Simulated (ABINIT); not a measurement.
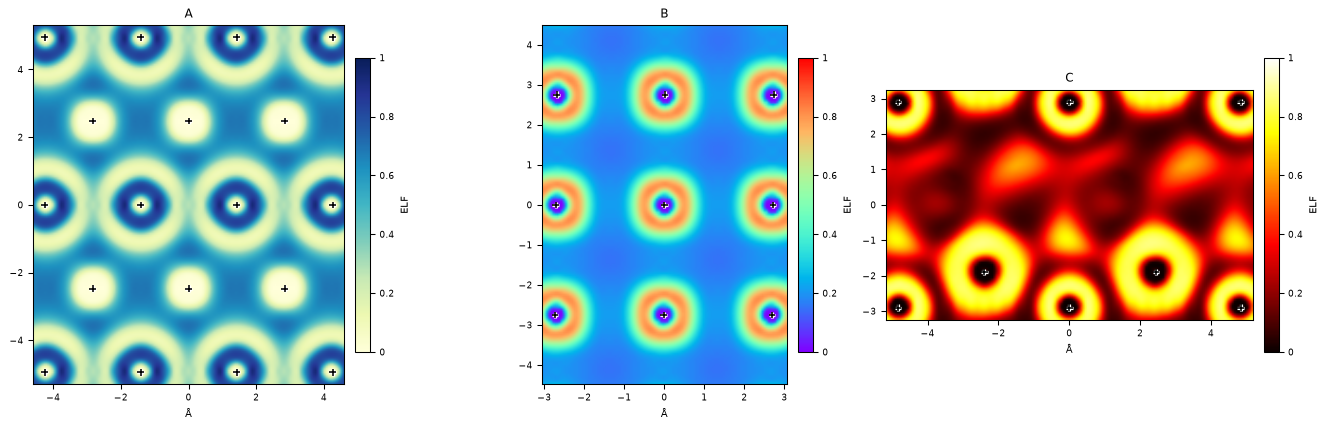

The ELF of 3 systems, each on a plane through atoms (crosses mark nuclei in the plane).

These are results of ABINIT, Kohn-Sham DFT of a periodic cell, PBEsol, PseudoDojo NC SR PBEsol v0.4.1 standard, not measurements.

System 1: Zr$_{3}$S$_{2}$, the (101) plane of the conventional cell. Space group P1; a cell that goes back to a database of computed crystals (as listed there, or changed since), not necessarily the ambient phase; not relaxed (largest force 0.9 eV/Å); computed pressure about −6 GPa in this cell.

```
Zr S
1.0
     0.00000    3.35156   -3.48777
     2.90254   -1.67578   -3.48777
    -2.90254   -1.67578   -3.48777
Zr S
3 2
Direct
  0.85314 0.50424 0.15484
  0.15230 0.83810 0.50374
  0.50253 0.14321 0.85977
  0.33875 0.33567 0.34315
  0.66216 0.65426 0.66733
```

System 2: Pd, the (010) plane of the conventional cell. Space group P-1; computed pressure about −3 GPa in this cell.

System 3: TiAl, the (011̄) plane of the conventional cell. Space group P4/mmm; computed pressure about −4 GPa in this cell.

```
Ti Al
1.0
     2.83730    0.00000    0.00000
     0.00000    2.83730    0.00000
     0.00000    0.00000    4.05910
Ti Al
1 1
Direct
  0.00000 0.00000 0.00000
  0.50000 0.50000 0.50000
```

Question: Which map belongs to which system?

Answer: Panel A is system 3, TiAl: the plane holds Ti and Al. Ti–Ti (2.84 Å): the ELF is about 0.30 at the midpoint (no shared electron pair shows on this line). Panel B is system 2, Pd: the plane holds Pd. Pd–Pd (2.71 Å): the ELF is about 0.20 at the midpoint: no localised pair shows between them. Panel C is system 1, Zr$_{3}$S$_{2}$: the plane holds Zr and S. Zr–S (2.60 Å): the ELF peaks at about 0.85 in the valence shell of S, 0.8 Å from its nucleus, and is about 0.30 at the midpoint (no shared electron pair shows on this line).

Run times: 3 timed runs behind this (PBEsol single point) needed 51 s to 5.2 min of wall time each, on 1 to 4 threads or MPI ranks of Arm Neoverse V1 or Arm Neoverse V2. Launch command of the longest: `abinit run.abi > log 2>&1`. The hosts were shared with other jobs, which can slow a run.
